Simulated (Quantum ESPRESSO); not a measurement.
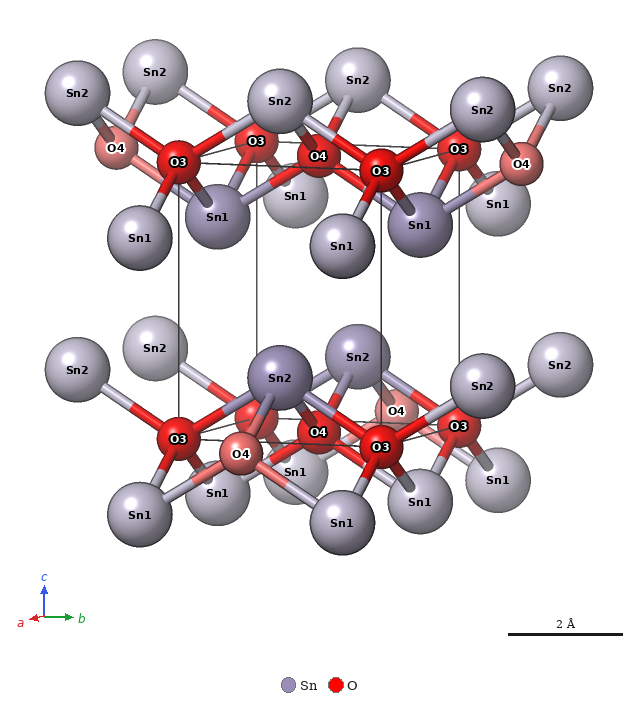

Fig. 1: The structure as given in the input (ball-and-stick view of the cell of the calculation, seen slightly off an axis; neighbours outside the cell are drawn fainter; atoms are numbered from 1 in the order of the input). Near neighbours in the crystal (not all of them lie inside the picture): Sn has 4 O at 2.24 Å; O has 4 Sn at 2.24 Å.

**Single-point calculation, with input and output: SnO**

- system: SnO (4 atoms in the cell)
- method: Kohn-Sham DFT of a periodic cell, r2SCAN, SG15 PBE 1.2, no spin polarisation (Quantum ESPRESSO 7.5)

The structure derives from a Materials Project entry. The volume is scaled by 1.02.

### The program's output
```
This program is part of the open-source Quantum ESPRESSO suite
     for quantum simulation of materials; please cite
         "P. Giannozzi et al., J. Phys.:Condens. Matter 21 395502 (2009);
         "P. Giannozzi et al., J. Phys.:Condens. Matter 29 465901 (2017);
         "P. Giannozzi et al., J. Chem. Phys. 152 154105 (2020);
          URL
     in publications or presentations arising from this work. More details at

     IMPORTANT: XC functional enforced from input :
     Exchange-correlation= R2SCAN
                           (   0   0   0   0   0 497 498)
     Any further DFT definition will be discarded
     Please, verify this is what you really want

     Subspace diagonalization in iterative solution of the eigenvalue problem:
     a serial algorithm will be used

     --------------------
     sticks:   dense  smooth     PW     G-vecs:    dense   smooth      PW
     Min         370     370    105                13648    13648    2025
     Max         371     371    106                13651    13651    2028
     Sum        1481    1481    421                54599    54599    8105

     Using Slab Decomposition

     bravais-lattice index     =            0
     lattice parameter (alat)  =       7.2546  a.u.
     unit-cell volume          =     489.2416 (a.u.)^3
     number of atoms/cell      =            4
     number of atomic types    =            2
     number of electrons       =        40.00
     number of Kohn-Sham states=           28
     kinetic-energy cutoff     =      88.0000  Ry
     charge density cutoff     =     352.0000  Ry
     scf convergence threshold =      1.0E-08
     mixing beta               =       0.5000
     number of iterations used =            8  plain     mixing
     Exchange-correlation= R2SCAN
                           (   0   0   0   0   0 497 498)

     celldm(1)=   7.254568  celldm(2)=   0.000000  celldm(3)=   0.000000
     celldm(4)=   0.000000  celldm(5)=   0.000000  celldm(6)=   0.000000

     crystal axes: (cart. coord. in units of alat)
               a(1) = (   1.000000   0.000000   0.000000 )
               a(2) = (   0.000000   1.000000   0.000000 )
               a(3) = (   0.000000   0.000000   1.281412 )

     reciprocal axes: (cart. coord. in units 2 pi/alat)
               b(1) = (  1.000000  0.000000  0.000000 )
               b(2) = (  0.000000  1.000000  0.000000 )
               b(3) = (  0.000000  0.000000  0.780389 )

     PseudoPot. # 1 for Sn read from file:
     Sn_ONCV_PBE-1.2.upf
     Pseudo is Norm-conserving, Zval = 14.0
     Generated using ONCVPSP code by D. R. Hamann
     Using radial grid of  602 points,  6 beta functions with:
                l(1) =   0
                l(2) =   0
                l(3) =   1
                l(4) =   1
                l(5) =   2
                l(6) =   2

     PseudoPot. # 2 for O  read from file:
     O_ONCV_PBE-1.2.upf
     Pseudo is Norm-conserving, Zval =  6.0
     Generated using ONCVPSP code by D. R. Hamann
     Using radial grid of  602 points,  4 beta functions with:
                l(1) =   0
                l(2) =   0
                l(3) =   1
                l(4) =   1

     atomic species   valence    mass     pseudopotential
     Sn               14.00   118.71000     Sn( 1.00)
     O                 6.00    15.99900     O ( 1.00)

     No symmetry found

   Cartesian axes

     site n.     atom                  positions (alat units)
         1        Sn     tau(   1) = (   0.5000000   0.0000000   0.9798008  )
         2        Sn     tau(   2) = (   0.0000000   0.5000000   0.3016108  )
         3        O      tau(   3) = (   0.0000000   0.0000000   0.0000000  )
         4        O      tau(   4) = (   0.5000000   0.5000000   0.0000000  )

     number of k points=    10  Fermi-Dirac smearing, width (Ry)=  0.0037
                       cart. coord. in units 2pi/alat
        k(    1) = (   0.0000000   0.0000000   0.0000000), wk =   0.1111111
        k(    2) = (   0.0000000   0.0000000  -0.3901947), wk =   0.1111111
        k(    3) = (   0.0000000   0.3333333   0.0000000), wk =   0.2222222
        k(    4) = (   0.0000000   0.3333333  -0.3901947), wk =   0.2222222
        k(    5) = (   0.3333333   0.0000000   0.0000000), wk =   0.2222222
        k(    6) = (   0.3333333   0.0000000  -0.3901947), wk =   0.2222222
        k(    7) = (   0.3333333   0.3333333   0.0000000), wk =   0.2222222
        k(    8) = (   0.3333333   0.3333333  -0.3901947), wk =   0.2222222
        k(    9) = (   0.3333333  -0.3333333   0.0000000), wk =   0.2222222
        k(   10) = (   0.3333333  -0.3333333  -0.3901947), wk =   0.2222222

     Dense  grid:    54599 G-vectors     FFT dimensions: (  48,  48,  60)

     WARNING: libxc functional with ID  497 depends
      on external parameters: check the user_guide of
      QE if you need to modify them or to check their
      default values.

     WARNING: libxc functional with ID  498 depends
      on external parameters: check the user_guide of
      QE if you need to modify them or to check their
      default values.

     Initial potential from superposition of free atoms

     starting charge      39.8248, renormalised to      40.0000
     Starting wfcs are random

     Self-consistent Calculation

     iteration #  1     ecut=    88.00 Ry     beta= 0.50
     Davidson diagonalization with overlap
     ethr =  1.00E-02,  avg # of iterations =  9.3

     total energy              =    -303.31536919 Ry
     estimated scf accuracy    <      56.83387861 Ry

     iteration #  2     ecut=    88.00 Ry     beta= 0.50
     Davidson diagonalization with overlap
     ethr =  1.00E-02,  avg # of iterations =  1.1

     total energy              =    -303.56200853 Ry
     estimated scf accuracy    <      11.80736273 Ry

     iteration #  3     ecut=    88.00 Ry     beta= 0.50
     Davidson diagonalization with overlap
     ethr =  1.00E-02,  avg # of iterations =  1.1

     total energy              =    -303.65858430 Ry
     estimated scf accuracy    <       6.57004914 Ry

     iteration #  4     ecut=    88.00 Ry     beta= 0.50
     Davidson diagonalization with overlap
     ethr =  1.00E-02,  avg # of iterations =  1.0

     total energy              =    -303.82271003 Ry
     estimated scf accuracy    <       0.02222658 Ry

     iteration #  5     ecut=    88.00 Ry     beta= 0.50
     Davidson diagonalization with overlap
     ethr =  5.56E-05,  avg # of iterations =  2.4

     total energy              =    -303.82652497 Ry
     estimated scf accuracy    <       0.00123368 Ry

     iteration #  6     ecut=    88.00 Ry     beta= 0.50
     Davidson diagonalization with overlap
     ethr =  3.08E-06,  avg # of iterations =  3.8

     total energy              =    -303.82665424 Ry
     estimated scf accuracy    <       0.00269064 Ry

     iteration #  7     ecut=    88.00 Ry     beta= 0.50
     Davidson diagonalization with overlap
     ethr =  3.08E-06,  avg # of iterations =  1.0

     total energy              =    -303.82669012 Ry
     estimated scf accuracy    <       0.00003003 Ry

     iteration #  8     ecut=    88.00 Ry     beta= 0.50
     Davidson diagonalization with overlap
     ethr =  7.51E-08,  avg # of iterations =  2.0

     total energy              =    -303.82669148 Ry
     estimated scf accuracy    <       0.00001388 Ry

     iteration #  9     ecut=    88.00 Ry     beta= 0.50
     Davidson diagonalization with overlap
     ethr =  3.47E-08,  avg # of iterations =  1.0

     total energy              =    -303.82669177 Ry
     estimated scf accuracy    <       0.00000166 Ry

     iteration # 10     ecut=    88.00 Ry     beta= 0.50
     Davidson diagonalization with overlap
     ethr =  4.16E-09,  avg # of iterations =  1.0

     total energy              =    -303.82669179 Ry
     estimated scf accuracy    <       0.00000030 Ry

     iteration # 11     ecut=    88.00 Ry     beta= 0.50
     Davidson diagonalization with overlap
     ethr =  7.58E-10,  avg # of iterations =  1.4

     End of self-consistent calculation

          k = 0.0000 0.0000 0.0000 (  6807 PWs)   bands (ev):

   -11.4043 -10.7798 -10.7139 -10.7139 -10.7132 -10.6720 -10.6654 -10.6167
   -10.5821 -10.5821 -10.4277  -7.8558   2.8071   3.7407   4.4360   4.4360
     7.2052   7.4786   7.4786  10.4419  12.7809  15.2035  15.6471  15.6471
    16.5429  16.5429  17.8569  18.7491

          k = 0.0000 0.0000-0.3902 (  6836 PWs)   bands (ev):

   -11.3894 -10.8021 -10.7294 -10.6805 -10.6805 -10.6557 -10.6424 -10.6331
   -10.6187 -10.6187 -10.3985  -7.8556   1.3437   4.5449   4.5449   7.0156
     7.1501   7.4593   7.4593   8.3976  12.4752  13.9123  13.9123  14.4100
    18.9027  18.9027  19.1686  19.7670

          k = 0.0000 0.3333 0.0000 (  6804 PWs)   bands (ev):

   -11.3671 -11.1801 -10.6930 -10.6922 -10.6793 -10.6751 -10.6293 -10.6274
   -10.6045 -10.5908  -9.5365  -8.3395   2.6497   3.4971   5.0117   5.1198
     6.3374   6.6273   7.0822   9.3501  13.6181  14.3358  15.8022  16.2593
    16.7327  16.8999  18.7150  21.5553

          k = 0.0000 0.3333-0.3902 (  6810 PWs)   bands (ev):

   -11.3686 -11.2035 -10.7101 -10.6995 -10.6784 -10.6755 -10.6075 -10.6033
   -10.5999 -10.5942  -9.5110  -8.3283   1.9941   4.0532   4.5920   5.1892
     6.2175   6.6303   8.6099   8.8986  12.4025  14.0180  15.0512  16.9738
    17.2584  17.7247  19.7843  21.5221

          k = 0.3333 0.0000 0.0000 (  6804 PWs)   bands (ev):

   -11.3671 -11.1801 -10.6930 -10.6922 -10.6793 -10.6751 -10.6293 -10.6274
   -10.6045 -10.5908  -9.5365  -8.3395   2.6497   3.4971   5.0117   5.1198
     6.3374   6.6273   7.0822   9.3501  13.6181  14.3358  15.8022  16.2593
    16.7327  16.8999  18.7150  21.5552

          k = 0.3333 0.0000-0.3902 (  6810 PWs)   bands (ev):

   -11.3686 -11.2035 -10.7101 -10.6995 -10.6784 -10.6755 -10.6075 -10.6033
   -10.5999 -10.5942  -9.5110  -8.3283   1.9941   4.0532   4.5920   5.1892
     6.2175   6.6303   8.6099   8.8986  12.4025  14.0180  15.0512  16.9738
    17.2584  17.7247  19.7843  21.5221

          k = 0.3333 0.3333 0.0000 (  6833 PWs)   bands (ev):

   -11.3762 -11.3019 -10.6865 -10.6849 -10.6827 -10.6635 -10.6003 -10.5961
   -10.5854 -10.5685  -9.0997  -8.4815   1.7987   2.3332   5.0238   5.8558
     6.9263   7.1143   8.0224   9.1337  12.0730  12.8198  15.2725  15.8882
    17.7924  18.1215  18.2953  19.0950

          k = 0.3333 0.3333-0.3902 (  6856 PWs)   bands (ev):

   -11.3670 -11.2982 -10.6960 -10.6751 -10.6702 -10.6615 -10.6132 -10.6128
   -10.5953 -10.5953  -9.0517  -8.4507   1.7573   2.5410   4.2171   5.5063
     7.0414   8.0241   8.1655   8.3782  13.2176  13.5330  14.3154  15.8632
    16.1429  17.8627  20.9008  21.3571

          k = 0.3333-0.3333 0.0000 (  6833 PWs)   bands (ev):

   -11.3762 -11.3019 -10.6865 -10.6849 -10.6827 -10.6635 -10.6003 -10.5961
   -10.5854 -10.5685  -9.0997  -8.4815   1.7987   2.3332   5.0238   5.8558
     6.9263   7.1143   8.0224   9.1337  12.0730  12.8198  15.2725  15.8882
    17.7924  18.1215  18.2953  19.0950

          k = 0.3333-0.3333-0.3902 (  6856 PWs)   bands (ev):

   -11.3670 -11.2982 -10.6960 -10.6751 -10.6702 -10.6615 -10.6132 -10.6128
   -10.5953 -10.5953  -9.0516  -8.4507   1.7573   2.5410   4.2171   5.5063
     7.0414   8.0241   8.1655   8.3782  13.2176  13.5330  14.3154  15.8632
    16.1429  17.8627  20.9008  21.3571

     the Fermi energy is    11.2227 ev

!    total energy              =    -303.82669180 Ry
     estimated scf accuracy    <          2.8E-09 Ry
     smearing contrib. (-TS)   =      -0.00000000 Ry
     internal energy E=F+TS    =    -303.82669180 Ry

     The total energy is F=E-TS. E is the sum of the following terms:
     one-electron contribution =    -104.37721034 Ry
     hartree contribution      =      75.29202713 Ry
     xc contribution           =     -42.16228285 Ry
     ewald contribution        =    -232.57922573 Ry

     convergence has been achieved in  11 iterations

     Computing stress (Cartesian axis) and pressure

          total   stress  (Ry/bohr**3)                   (kbar)     P=      -26.37
  -0.00016870   0.00000000  -0.00000000          -24.82        0.00       -0.00
   0.00000000  -0.00016869  -0.00000000            0.00      -24.82       -0.00
  -0.00000000  -0.00000000  -0.00020042           -0.00       -0.00      -29.48

=------------------------------------------------------------------------------=
   JOB DONE.
=------------------------------------------------------------------------------=
```

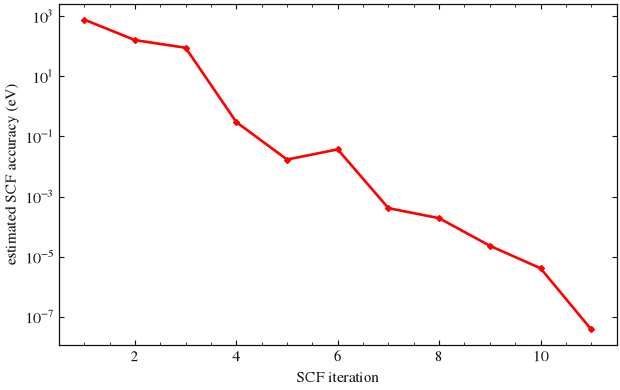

Fig. 2: Convergence of the self-consistent field: estimated SCF accuracy against the iteration. The field takes 11 iterations in all.

The run was set up as follows.

### Input
```
&CONTROL
  calculation = 'scf'
  prefix = 'pwscf'
  outdir = './tmp'
  pseudo_dir = './pseudo'
  tstress = .true.
  disk_io = 'nowf'
/
&SYSTEM
  ibrav = 0
  nat = 4
  ntyp = 2
  ecutwfc = 88
  nbnd = 28
  input_dft = 'r2scan'
  occupations = 'smearing'
  smearing = 'fd'
  degauss = 0.00367493
  nosym = .true.
  nr1 = 48
  nr2 = 48
  nr3 = 60
/
&ELECTRONS
  conv_thr = 1d-08
  electron_maxstep = 120
  mixing_beta = 0.5
/
ATOMIC_SPECIES
Sn   118.7100 Sn_ONCV_PBE-1.2.upf
O     15.9990 O_ONCV_PBE-1.2.upf
CELL_PARAMETERS angstrom
   3.8389522158    0.0000000000    0.0000000000
   0.0000000000    3.8389522158    0.0000000000
   0.0000000000    0.0000000000    4.9192779074
ATOMIC_POSITIONS crystal
Sn     0.5000000000    0.0000000000    0.7646261400
Sn     0.0000000000    0.5000000000    0.2353738600
O      0.0000000000    0.0000000000    0.0000000000
O      0.5000000000    0.5000000000    0.0000000000
K_POINTS automatic
3 3 2 0 0 0
```

Launch command:
```bash
OMP_NUM_THREADS=1 mpirun -n 4 pw.x -in pw.in > pw.out
```

### Results in brief

```json
{"quantity": "outcome", "value": "converged"}
{"quantity": "space group (tolerance 0.01 Å)", "value": "P4/nmm (129)"}
{"quantity": "electrons treated", "value": "40"}
{"quantity": "free energy", "value": "−4133.7727 eV"}
{"quantity": "Fermi energy", "value": "11.223 eV"}
{"quantity": "gap on the k-point mesh", "value": "1.63 eV"}
{"quantity": "pressure", "value": "−2.64 GPa"}
{"quantity": "hardware", "value": "4 threads of Arm Neoverse V1, 24 GiB of memory available, shared host"}
{"quantity": "wall time", "value": "31 s (CPU time 2 min)"}
{"quantity": "peak memory", "value": "0.28 GiB"}
```

### Remarks

Further notes kept with the run: potentials made for another functional. Points of doubt noted for this run: coarse mesh; potentials made for another functional. The k-point mesh is coarse for a cell of this size, so the results may not be converged.
